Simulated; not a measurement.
```cif
data_structure
_symmetry_space_group_name_H-M 'P 1'
_symmetry_Int_Tables_number 1
_cell_length_a 3.1570
_cell_length_b 12.0167
_cell_length_c 5.2025
_cell_angle_alpha 90.000
_cell_angle_beta 105.554
_cell_angle_gamma 90.000
_cell_volume 190.14
loop_
_atom_site_label
_atom_site_type_symbol
_atom_site_fract_x
_atom_site_fract_y
_atom_site_fract_z
_atom_site_occupancy
Al1 Al 0.58025 0.83422 0.15806 1
Al2 Al 0.81894 0.56679 0.17807 1
Al3 Al 0.18106 0.06679 0.32193 1
Al4 Al 0.41975 0.33422 0.34194 1
Al5 Al 0.58025 0.66578 0.65806 1
Al6 Al 0.81894 0.93321 0.67807 1
Al7 Al 0.18106 0.43321 0.82193 1
Al8 Al 0.41975 0.16578 0.84194 1
O1 O 0.01835 0.87375 0.00607 1
O2 O 0.59637 0.69445 0.00566 1
O3 O 0.67312 0.99207 0.30987 1
O4 O 0.32688 0.49207 0.19013 1
O5 O 0.98165 0.37375 0.49393 1
O6 O 0.40363 0.19445 0.49434 1
O7 O 0.59637 0.80555 0.50566 1
O8 O 0.01835 0.62625 0.50607 1
O9 O 0.67312 0.50793 0.80987 1
O10 O 0.32688 0.00793 0.69013 1
O11 O 0.40363 0.30555 0.99434 1
O12 O 0.98165 0.12625 0.99393 1
```

Space group P2₁/c; a cell that goes back to a database of computed crystals (as listed there, or changed since), not necessarily the ambient phase; computed pressure about 7 GPa in this cell.

Theory: DFT PBE, scalar-relativistic, plane waves, PAW.

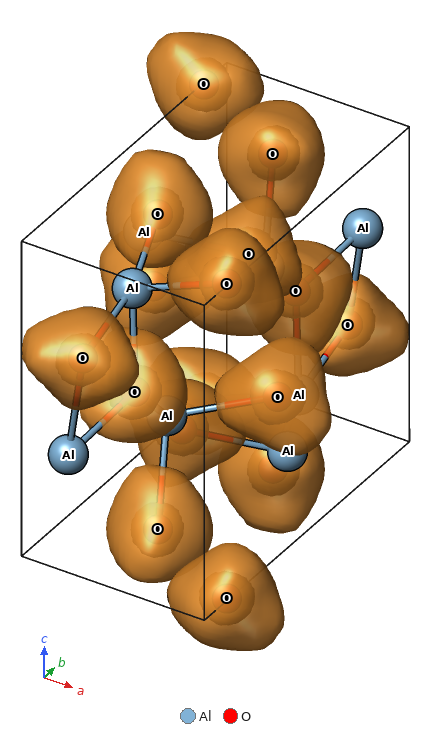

Al2O3. Isosurface of the ELF at 0.75 (orange), seen slightly off an axis. Only the valence region is drawn (cores and ρ < 0.01 e/Å³ removed). Sticks mark near contacts.

In a PAW calculation such maps are meaningful between the atoms, not at the nuclei.

**What do the ELF domains correspond to?**

The surface consists of twelve regions on O in which the atom's valence shell and bonds are merged, counted in one cell of 20 atoms. Any copies at cell faces, edges or corners count once. Profiles from the grid: Al–O (1.80 Å): the ELF peaks at about 0.85 in the valence shell of O, 0.7 Å from its nucleus, and is about 0.80 at the midpoint. Al–O (1.86 Å): the ELF peaks at about 0.85 in the valence shell of O, 0.7 Å from its nucleus, and is about 0.85 at the midpoint.

Timing: the PBE single point behind this (20 atoms in its input) needed 11 s of wall time on 4 threads of Arm Neoverse V2, with a peak memory of 0.88 GiB. Command: `dft run input.yaml --threads 4 --pin off --max-ram 7168MiB --backend cpu --events-out ev --progress --plain --runs-dir out`. The host was shared, and the program was a development build.
